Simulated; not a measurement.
TbPd3

Input

```
crystal:
  lattice:
    - [4.0773, 0.0, 0.0]
    - [0.0, 4.0773, 0.0]
    - [0.0, 0.0, 4.0773]
  atoms:
    - { symbol: Tb, position: [0.0, 0.0, 0.0] }
    - { symbol: Pd, position: [0.0, 0.5, 0.5] }
    - { symbol: Pd, position: [0.5, 0.0, 0.5] }
    - { symbol: Pd, position: [0.5, 0.5, 0.0] }
hamiltonian:
  xc: pbe
  pseudopotentials: { kind: paw }
  hubbard: { sites: [{ species: Tb, l: f, u_eff: 5.8 }] }
basis:
  ecutwfc: 420
kpoints:
  mp_grid: { grid: [7, 7, 7] }
scf:
  occupations: { method: fermi_dirac, width: 0.05 }
  lower_state_search: "off"
output:
  forces: true
  stress: true
  write_density: true
  write_potential: true
  elf: true
  volumetric_format: npy
```

Command:

```sh
dft run input.yaml --threads 2 --pin off --max-ram 5120MiB --backend cpu --events-out ev --progress --plain --runs-dir out
```

Below, planes, directions and counts refer to the conventional cell (a = 4.08 Å, b = 4.08 Å, c = 4.08 Å, α = 90.00°, β = 90.00°, γ = 90.00°).

Space group Pm-3m; computed pressure about 5 GPa in this cell; computed without spin polarisation; the SCF solution may not be the lowest one; Hubbard U of 5.8 eV on Tb f only.

All numbers below come from an electronic-structure code, DFT, PBE+U, PAW, plane waves, scalar-relativistic.

**Predict the valence pseudo-density and electron localisation function between the atoms.**

Tb–Pd (2.88 Å): ρ at the midpoint is about 0.23 e/Å³; the ELF is about 0.15 at the midpoint; no shared electron pair shows on this line.

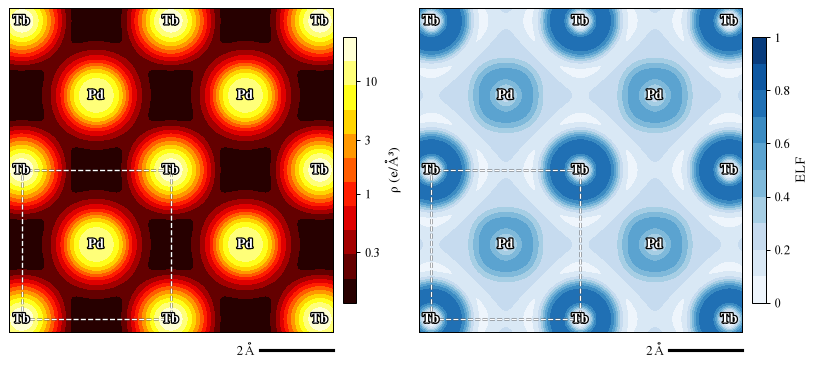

Computed valence pseudo-density and electron localisation function on the (001) plane of the conventional cell, in this order. 

The density is the valence pseudo-density of a PAW calculation; it isn't the true density close to the nuclei.

The run behind this (4 atoms in its input) took 7.6 s of wall time on 2 threads of Intel Xeon Platinum 8488C (Sapphire Rapids), with a peak memory of 0.48 GiB. The host was shared with other jobs. The program was a development build.
